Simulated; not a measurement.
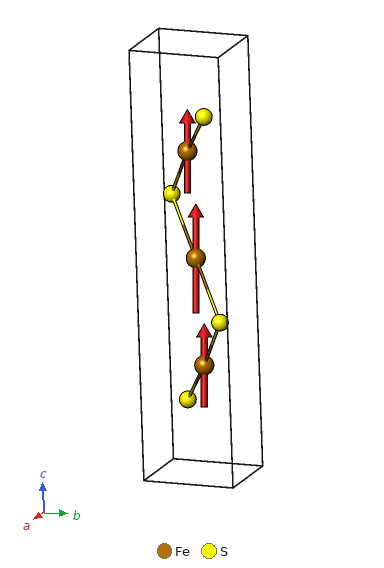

Ball-and-stick drawing of the structure, looking slightly off an axis. The lines enclose the cell (the run's own, in a reduced setting); boundary atoms appear with their images. Arrows are the site magnetic moments above 0.25 μB (those induced on non-metal atoms are left out); longer means larger, and red and blue are up and down (without spin-orbit coupling the axis itself is arbitrary).

This is the state reached for Fe3S4. Level of theory and settings: DFT PBE, scalar-relativistic, plane waves, PAW, E_cut = 420 eV, k-points about 0.18 Å⁻¹ apart, Gaussian smearing of 0.1 eV, collinear spins.

Characterise the magnetic order.

Ferromagnetic (within this cell). Site moments: 3 Fe +1.2 to +2.8 μB. The net spin moment of the whole cell is 5.7 μB, including what lies between the atoms and on sites without an arrow.

It goes back to a structure as deposited in the Crystallography Open Database. It is drawn as it came out of a relaxation with DFT PBE, scalar-relativistic, plane waves, PAW.

Run time: the PBE cell relaxation behind this (7 atoms in its input) took 1.8 min of wall time on 4 threads of Intel Xeon 6975P-C (Granite Rapids), with a peak memory of 1.5 GiB. The host was shared with other jobs. The program was a development build.
